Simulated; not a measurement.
**What a change does: geometry relaxation on Zn**

System: Zn (Fm-3m, 1 atom in the cell).
Method of run 1: DFT, PBEsol, PAW with the program's default frozen-core files, scalar-relativistic, no spin polarisation.

The structure derives from a Materials Project entry. Text and figures count atoms from 1; the logs count them from 0 in places.

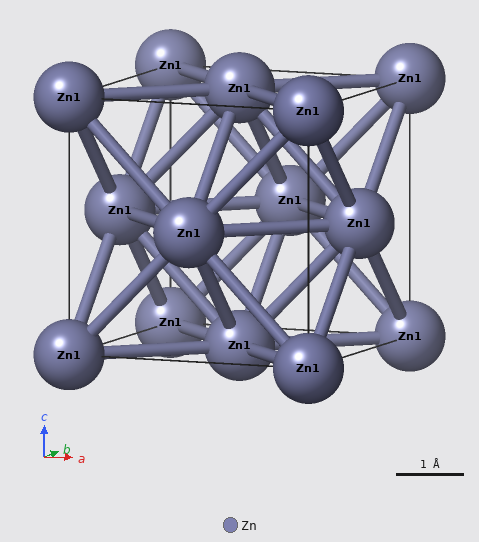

Figure 1. The structure as given in the input (ball-and-stick view of the cell 4 times as large as that of the calculation, set on its symmetry axes, seen slightly off an axis; atoms are numbered from 1 in the order of the input).

**Input file, run 1**
```yaml
crystal:
  lattice:
    - [0.0, 1.964776, 1.964776]
    - [1.964776, 0.0, 1.964776]
    - [1.964776, 1.964776, 0.0]
  atoms:
    - { symbol: Zn, position: [0.0, 0.0, 0.0] }
kpoints:
  mp_grid: { grid: [14, 14, 14] }
scf:
  occupations: { method: fermi_dirac, width: 0.05 }
hamiltonian:
  xc: pbesol
  pseudopotentials: { kind: paw }
output:
  forces: true
  stress: true
  efg: { contact_densities: true }
relax:
  f_tol: 0.005
  max_steps: 80
  cell: {}
```

Launched with:
```bash
dft run input.yaml --threads 1 --pin off --max-ram 2048MiB --backend cpu --events-out ev --progress --plain --runs-dir out
```

Hardware: 1 thread of an Arm (aarch64) CPU, shared host.

**Output, shortened to warnings, some set-up lines, iterations and results (run 1)**
```
Basis set: ecut = 420 eV, 307 PW (Γ), exchange–correlation on 40×40×40 points (8 copies of the dense FFT grid, shifted against one another)
Symmetry: 48 space group operations
k-points: 104 of 2744
Initial density: superposition of atomic densities (neutral atoms: chi_scale 0, normalization atom), corrected by the library's trained network
[...]
SCF iter   1: F=—  HF=-3280.871047 eV  |F-HF|=—  |Δ(HF+E_count)|=         —  Δρ=3.51e-3  dr2=7.79e-4  ethr=1.77e-3  ⟨swp⟩=4.9  Hψ=6691  notcnv=0
SCF iter   2: F=—  HF=-3280.870626 eV  |F-HF|=—  |Δ(HF+E_count)|=   4.20e-4  Δρ=6.09e-4  dr2=4.53e-5  ethr=6.49e-6  ⟨swp⟩=2.0  Hψ=2829  notcnv=0  defer=1
SCF iter   3: F=—  HF=-3280.870591 eV  |F-HF|=—  |Δ(HF+E_count)|=   3.49e-5  Δρ=7.31e-4  dr2=2.83e-5  ethr=3.77e-7  ⟨swp⟩=2.0  Hψ=1661  notcnv=0  defer=1
SCF iter   4: F=—  HF=-3280.870599 eV  |F-HF|=—  |Δ(HF+E_count)|=   8.01e-6  Δρ=2.37e-4  dr2=5.74e-6  ethr=2.36e-7  ⟨swp⟩=2.1  Hψ=1583  notcnv=0  defer=1
SCF iter   5: F=—  HF=-3280.870598 eV  |F-HF|=—  |Δ(HF+E_count)|=   1.35e-6  Δρ=1.60e-4  dr2=2.42e-6  ethr=4.79e-8  ⟨swp⟩=1.0  Hψ=1055  notcnv=0  defer=1
[... 25 lines ...]
SCF iter   4: F=—  HF=-3280.886562 eV  |F-HF|=—  |Δ(HF+E_count)|=   1.50e-7  Δρ=4.92e-6  dr2=1.09e-9  ethr=1.00e-9  ⟨swp⟩=2.0  Hψ=1653  notcnv=0
SCF iter   5: F=—  HF=-3280.886562 eV  |F-HF|=—  |Δ(HF+E_count)|=  9.80e-10  Δρ=1.41e-7  dr2=2.39e-12  ethr=1.00e-12  ⟨swp⟩=4.6  Hψ=4951  notcnv=0
SCF iter   6: F=-3280.886562 eV  HF=-3280.886562 eV  |F-HF|=9.09e-13  |Δ(HF+E_count)|=  4.55e-12  Δρ=7.97e-9  dr2=4.04e-15  ethr=1.00e-12  ⟨swp⟩=4.9  Hψ=3808  notcnv=0
SCF 5 converged in 6 iterations: F = -3280.886562 eV  dr2 = 4.04e-15
relax step   5: F+E_penalty+E_count = -3280.88656205 eV  Δ(F+E_penalty+E_count) = +5.542e-4 eV  max|allowed force component| = 0.000e0 eV/Å  Δτ_max = 0.0000 Å  P = -0.041 GPa …
basis re-selected at this cell: Δ(F+E_penalty+E_count) = +5.542e-4 eV, ΔP = -0.036 GPa vs the last step (what re-selecting the basis moved, of the pressure what is left beyond the Pulay correction that the steps carried, after the strain that the cell walked since its last selection, with what the …
SCF converged after 6 iterations
Free energy (F): -3280.886562 eV
Harris-Foulkes:  -3280.886562 eV  (|F-HF|=9.09e-13)
Internal energy: -3280.885105 eV  (E = F + TS)
E sigma→0 (E₀):  -3280.885833 eV
Entropy (-TS):   -0.001457 eV (-1.457 meV/atom)
Fermi energy:    11.863090 eV
--- Per-component energies (eV) ---
  E_band       = 58.015712
  E_kinetic    = 131.756039
  E_local      = -1487.595931  (includes V_loc(G=0)·N_el)
  E_nonlocal   = 611.511328
  E_hartree    = 623.197854
  E_xc         = -136.726982
  E_vxc        = -53.827577  (∫ρ·V_xc dr)
  E_paw        = -1787.387941  (= ΣΔE_a)
  E_vpaw       = -390.223487  (= ΣTr[D̂ρ^β])
  E_aug_tail   = -0.000369  (compensation charges beyond the density's cutoff)
  E_ewald      = -1236.436457
  E_core_change = 0.797355  (= ΣΔE_core)
  E_smearing   = -0.001457  (= −TS)
  E_closure    = 0.000000  (closes the sum)
  Σ components = -3280.886562   (vs F -3280.886562, Δ=0.00e0)
--- Forces (eV/Å), atoms counted from 1 ---
  atom   1  Zn    -0.00000000    -0.00000000     0.00000000
  max |Σ_I F_I| component: 8.63e-32 eV/Å
--- Stress (GPa, compression-positive) ---
       -0.040671       0.000000       0.000000
        0.000000      -0.040671      -0.000000
        0.000000       0.000000      -0.040671
  P = ⅓ Tr σ = -0.0407 GPa (-0.407 kbar)
--- PAW observables at the nuclei: V_zz in 10²¹ V/m², potentials from the cell's mean, atoms counted from 1 ---
  atom   1  Zn V_zz =    +0.000000   η = 0.0000   by run symmetry: forbidden
            electrostatic potential = -3947.352094 V   contact ρ = 166282.659856 e/Å³
--- Relaxed structure (4 steps of the walk, 4 accepted, 1 SCFs on fresh bases) ---
  F+E_penalty+E_count = -3280.88656205 eV   max|allowed force component| = 0.000e0 eV/Å   (the final SCF, on the basis selected at the relaxed cell)
  cell:  # Å, volume = 14.2055 Å³
    - [-3.1846075205597437e-34, 1.9222451501698419, 1.9222451501698419]
    - [1.9222451501698419, 4.585834829606032e-34, 1.9222451501698419]
[...]
```

For run 2 the input was changed thus:
```diff
-    - { symbol: Zn, position: [0.0, 0.0, 0.0] }
+    - { symbol: Zn, position: [0.0, 0.0, 0.0], spin: 0.2 }
+  dispersion: d3bjatm
+magnetization:
+  spin_polarized: true
```

Predict how the results change.

The total energies belong to different models, so their difference says nothing on which is more stable or more accurate. The volume per atom goes from 14.21 to 13.68 Å³. With spin allowed, the absolute moment of the cell comes to 0.00 μB. The SCF takes 38 iterations over all geometry steps against 25. The two runs start from different initial densities, which also moves the count.

**Output, shortened to warnings, some set-up lines, iterations and results (run 2)**
```
WARN: the starting moments were not kept: the SCF closed with an absolute magnetisation of 1.4e-6 μB, where they sum to 0.2 μB in size (1 site). That is at most 0.1 of that sum. Measured as dr2_m measures the in/out step, that magnetisation stands 1.4e-12 eV from none, at or under the dr2_threshold of 1.0e-7 eV: it is no larger than a step whose dr2_m would equal this threshold. The system may …
Basis set: ecut = 420 eV, 307 PW (Γ), exchange–correlation on 40×40×40 points (8 copies of the dense FFT grid, shifted against one another)
Symmetry: 48 space group operations
k-points: 104 of 2744
Initial density: superposition of atomic densities (chi_scale 0.1, normalization cell)
[...]
SCF iter   1: F=—  HF=-3281.314583 eV  |F-HF|=—  |Δ(HF+E_count)|=         —  Δρ=4.90e-2 (↑4.90e-2 ↓1.31e-2)  dr2=4.03e-1  dr2_m=7.23e-2  M=0.007 μB ∫|m|=0.007 μB  β_m=0.30  …
SCF iter   2: F=—  HF=-3281.203721 eV  |F-HF|=—  |Δ(HF+E_count)|=   1.11e-1  Δρ=1.85e-2 (↑1.81e-2 ↓1.85e-2)  dr2=3.07e-2  dr2_m=3.72e-2  M=0.004 μB ∫|m|=0.005 μB  β_m=0.30  …
SCF iter   3: F=—  HF=-3281.195656 eV  |F-HF|=—  |Δ(HF+E_count)|=   8.06e-3  Δρ=1.29e-2 (↑1.25e-2 ↓1.29e-2)  dr2=1.13e-2  dr2_m=1.88e-2  M=0.003 μB ∫|m|=0.003 μB  β_m=0.30  …
SCF iter   4: F=—  HF=-3281.192501 eV  |F-HF|=—  |Δ(HF+E_count)|=   3.16e-3  Δρ=9.22e-3 (↑7.35e-3 ↓9.22e-3)  dr2=3.10e-4  dr2_m=9.54e-3  M=0.002 μB ∫|m|=0.003 μB  β_m=0.30  …
SCF iter   5: F=—  HF=-3281.192956 eV  |F-HF|=—  |Δ(HF+E_count)|=   4.55e-4  Δρ=6.59e-3 (↑5.21e-3 ↓6.59e-3)  dr2=1.67e-4  dr2_m=4.83e-3  M=0.001 μB ∫|m|=0.002 μB  β_m=0.30  …
[... 38 lines ...]
SCF iter   4: F=—  HF=-3281.234921 eV  |F-HF|=—  |Δ(HF+E_count)|=   3.98e-7  Δρ=4.64e-6 (↑4.64e-6 ↓4.63e-6)  dr2=3.94e-9  dr2_m=4.02e-14  M=-0.000 μB ∫|m|=0.000 μB  β_m=0.72  …
SCF iter   5: F=—  HF=-3281.234921 eV  |F-HF|=—  |Δ(HF+E_count)|=   3.37e-9  Δρ=9.39e-7 (↑9.39e-7 ↓9.35e-7)  dr2=1.63e-10  dr2_m=7.49e-15  M=-0.000 μB ∫|m|=0.000 μB  β_m=0.86 …
SCF iter   6: F=-3281.234921 eV  HF=-3281.234921 eV  |F-HF|=9.09e-13  |Δ(HF+E_count)|=  9.37e-10  Δρ=3.62e-8 (↑3.62e-8 ↓3.42e-8)  dr2=3.05e-13  dr2_m=1.83e-16  M=-0.000 μB …
SCF 5 converged in 6 iterations: F = -3281.234921 eV  dr2 = 3.05e-13
relax step   5: F+E_penalty+E_count = -3281.23492101 eV  Δ(F+E_penalty+E_count) = +8.016e-4 eV  max|allowed force component| = 0.000e0 eV/Å  Δτ_max = 0.0000 Å  P = -0.050 GPa …
basis re-selected at this cell: Δ(F+E_penalty+E_count) = +8.016e-4 eV, ΔP = -0.058 GPa vs the last step (what re-selecting the basis moved, of the pressure what is left beyond the Pulay correction that the steps carried, after the strain that the cell walked since its last selection, with what the …
SCF converged after 6 iterations
Magnetization: -0.0000 μB (6.0000 up, 6.0000 down)
Absolute magnetization: 0.0000 μB (∫|ρ↑−ρ↓|, with the PAW one-centre terms)
Spin contamination: 0.0000 ħ² per cell (⟨S²⟩ above its minimum at these occupations)
Per-site moments (μB) at R_I (Å): [(-1.369385640615144e-9, 1.107319384915764)]
Free energy (F): -3281.234921 eV
Harris-Foulkes:  -3281.234921 eV  (|F-HF|=9.09e-13)
Internal energy: -3281.232994 eV  (E = F + TS)
E sigma→0 (E₀):  -3281.233958 eV
Entropy (-TS):   -0.001927 eV (-1.927 meV/atom)
Fermi energy:    12.485437 eV
--- Per-component energies (eV) ---
  E_band       = 64.116851
  E_kinetic    = 132.199540
  E_local      = -1462.314778  (includes V_loc(G=0)·N_el)
  E_nonlocal   = 611.218461
  E_hartree    = 613.434725
  E_xc         = -137.069025
  E_vxc        = -54.276161  (∫ρ·V_xc dr)
  E_paw        = -1787.022968  (= ΣΔE_a)
  E_vpaw       = -389.579322  (= ΣTr[D̂ρ^β])
  E_aug_tail   = -0.000365  (compensation charges beyond the density's cutoff)
  E_ewald      = -1252.121936
  E_disp       = -0.354003  (pairwise vdW)
  E_core_change = 0.797355  (= ΣΔE_core)
  E_smearing   = -0.001927  (= −TS)
  E_closure    = -0.000000  (closes the sum)
  Σ components = -3281.234921   (vs F -3281.234921, Δ=0.00e0)
--- Forces (eV/Å), atoms counted from 1 ---
  atom   1  Zn     0.00000000     0.00000000    -0.00000000
  max |Σ_I F_I| component: 1.48e-31 eV/Å
--- Stress (GPa, compression-positive) ---
       -0.049517       0.000000       0.000000
        0.000000      -0.049517       0.000000
        0.000000       0.000000      -0.049517
  P = ⅓ Tr σ = -0.0495 GPa (-0.495 kbar)
--- PAW observables at the nuclei: V_zz in 10²¹ V/m², potentials from the cell's mean, atoms counted from 1 ---
  atom   1  Zn V_zz =    +0.000000   η = 0.0000   by run symmetry: forbidden
[...]
```

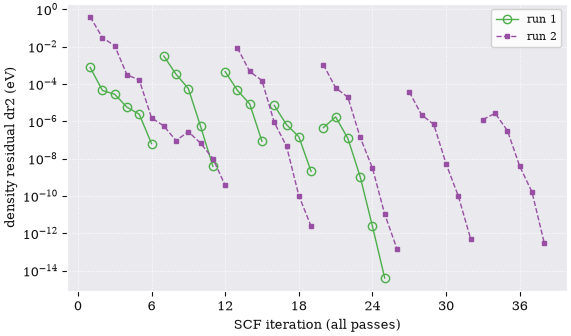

Figure 2. Convergence of the two runs: density residual dr2 against the SCF iteration. A break in a curve parts two SCF passes. Run 1 takes 25 iterations in all, and run 2 takes 38.

**The two runs side by side**

```tsv
quantity	run 1	run 2
outcome	converged	converged
free energy per atom (eV)	−3280.8866	−3281.2349
energy per atom, smearing taken to zero (eV)	−3280.8858	−3281.2340
pressure (GPa)	−0.04	−0.05
volume per atom (Å³)	14.21	13.68
largest force (eV/Å)	0.000	0.000
SCF iterations	25	38
irreducible k-points	104	104
net moment of the cell (μB)	–	0.00
absolute moment of the cell (μB)	–	0.00
wall time (shared host)	10 s	24 s
```

For run 2: Warnings: some starting moments were not kept.
